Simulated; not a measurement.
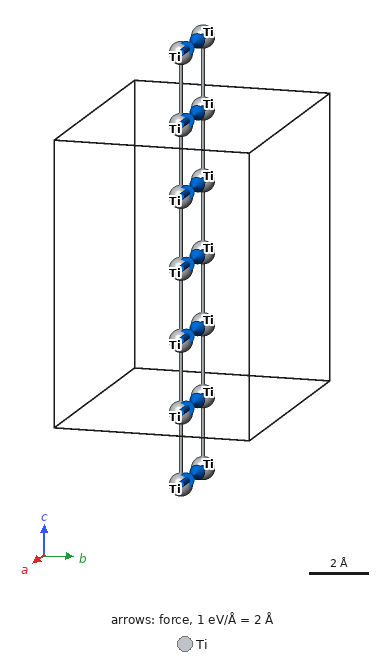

Starting geometry of a wire of composition Ti with the computed forces as blue arrows. A ball-and-stick model of the 2 repeat of the cell, with the vacuum cut short, seen slightly off an axis.

Case: ladder chain of atoms.

Method: DFT r2SCAN, scalar-relativistic, plane waves, PAW. Set-up: plane-wave cutoff 500 eV; k-point mesh 1 × 1 × 13; occupations gaussian; smearing width 0.05 eV; collinear spin; cell relaxed at fixed a, b, alpha, beta, gamma; force threshold 0.01 eV/Å; at most 45 steps.

### Is this structure relaxed? If not, where do the atoms go?

It isn't relaxed: the largest force vector, on Ti atoms, is 0.58 eV/Å. The atoms end up moving mostly along the starting forces (cosine between the two patterns 1.00). The energy falls by 0.343 eV per cell of the calculation in 4 accepted moves (5 points after the start). Largest force component: 0.58 eV/Å at the start, 0.0025 eV/Å at the end. At 1 point the geometry stayed and the basis and grid were re-selected for the new cell (energy shift of 3.0 meV per cell of the calculation at most each time). The largest moves relative to the layer's centre, 0.11 Å, are those of Ti atoms. Along the periodic axis the drawn cell goes c 10.138 → 10.801 Å (+6.5 %). Among the contacts that change: Ti–Ti 2.661 → 2.446 Å, Ti–Ti 2.535 → 2.700 Å. The run took 8.2 min on 2 threads of Intel(R) Xeon(R) Platinum 8259CL CPU @ 2.50GHz (Skylake/Cascade Lake), with other jobs on the host, peak memory 2.2 GiB.

Limits of the set-up: the k-point mesh is coarse for a cell with partly filled bands.
